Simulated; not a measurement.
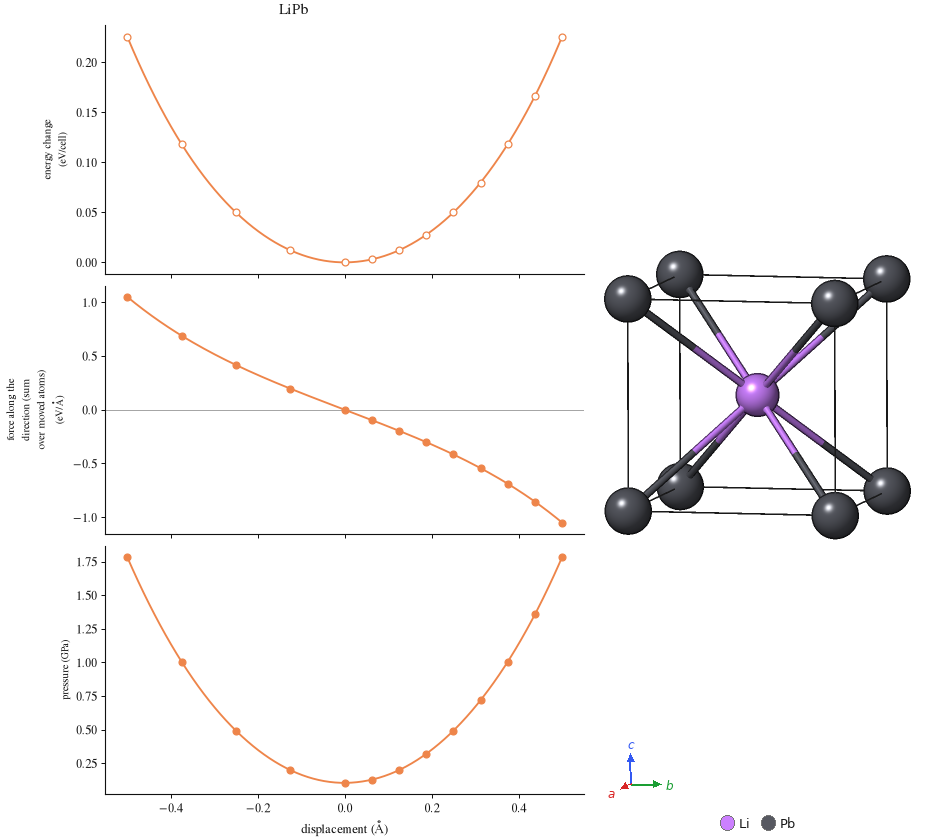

Calculation: all atoms of one element of a crystal moved along a line, all else fixed, by plane-wave density functional theory with PAW datasets, free energies less that of the undisturbed cell, pressure positive in compression; scalar-relativistic. Level: r2SCAN, no spin polarisation.

- wave cutoff: 500 eV
- k mesh: 12×12×12
- occupations: Gaussian
- smearing width: 0.15 eV
- k shift: (0, 0, 0) (mesh steps)
- start: as given
- moved element: Pb
- direction: (0, −0.9414, −0.3372) (Cartesian unit vector)

Structure:
```yaml
crystal:
  lattice:
    - [2.49350, 1.43962, 2.06267]
    - [-2.49350, 1.43962, 2.06267]
    - [0.00000, -2.87925, 2.06267]
  atoms:
    - { symbol: Li, position: [0.50000, 0.50000, 0.50000] }
    - { symbol: Pb, position: [0.00000, 0.00000, 0.00000] }
```

**Figure.** Energy change, force along the direction (sum over moved atoms) and pressure against displacement for LiPb, space group R-3m (No. 166). The cell is drawn beside the plot.

The points at displacement −0.375, −0.125, 0.25 and 0.5 follow from computed ones by symmetry.

The energy rises on both sides of the starting structure, which is therefore the lowest of these points. The energy change is 0.2257 eV/cell at displacement −0.5000 Å and 0.2257 eV/cell at 0.5000 Å; the lowest computed point is at displacement 0.0000 Å (0.0000 eV/cell). The force along the direction (sum over moved atoms) falls from 1.05 eV/Å at displacement −0.5000 Å to −1.05 eV/Å at 0.5000 Å, and changes sign near 0.00 Å. The pressure goes from 1.783 GPa at displacement −0.5000 Å to 1.783 GPa at 0.5000 Å, not monotonically, with a low of 0.104 GPa at 0.0000 Å. The harmonic force constant k (E = k x²/2 near the start) is 1.54 eV/Å².

Caveats: reference crystal is not relaxed.

Run times: 9 of the runs behind this (r2SCAN single point; inputs of 2 atoms) took 23 to 98 s of wall time each (median 72 s), on one thread of Arm Neoverse V1. Launch command: `dft run input.yaml --threads 1 --pin off --max-ram 2560MiB --backend cpu --events-out ev --progress --plain --runs-dir out`. The hosts were shared, and the program was a development build.
